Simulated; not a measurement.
Cell and atoms:

```
C
1.0
     2.46653    0.00000    0.00000
    -1.23327    2.13608    0.00000
     0.00000    0.00000    8.46545
C
4
Direct
  0.00000 0.00000 0.25000
  0.00000 0.00000 0.75000
  0.33333 0.66667 0.25000
  0.66667 0.33333 0.75000
```

Q: Summarise the structure in words.

A: The element is carbon. It is primitive hexagonal, space group P6_3/mmc (No. 194). This arrangement goes by the name graphite type. The cell holds four atoms. C is linked to three C in a trigonal planar arrangement at 1.42 Å. The contacts within bonding distance build C layers parallel to (001).

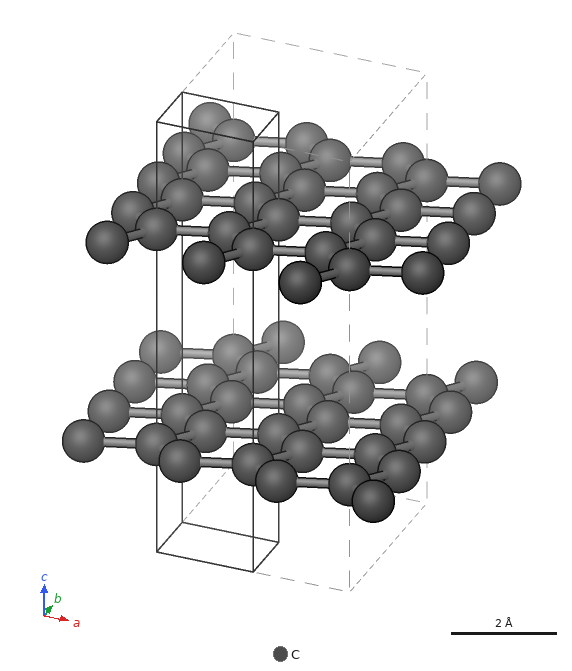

Structure drawing (ball-and-stick), viewed slightly off an axis. One conventional unit cell is drawn solid; the view covers 2×3×1 cells. Periodic images bonded to atoms of the box are shown as well. Colours: carbon dark grey.

The structure was taken from a structure listed in the Materials Project. Earlier steps of the study, as a rule a relaxation of our own, may have changed the cell and positions, so they can lie some per cent off the listed ones. It went into a calculation with the program.

Timing: a run of the PBE single point behind this (4 atoms in its input) took 7.3 s of wall time on one thread of Arm Neoverse V1, with a peak memory of 0.37 GiB. The command was `dft run input.yaml --threads 1 --pin off --max-ram 2560MiB --backend cpu --events-out ev --progress --plain --runs-dir out`. The host was shared, so the time is rough. The program was a development build.
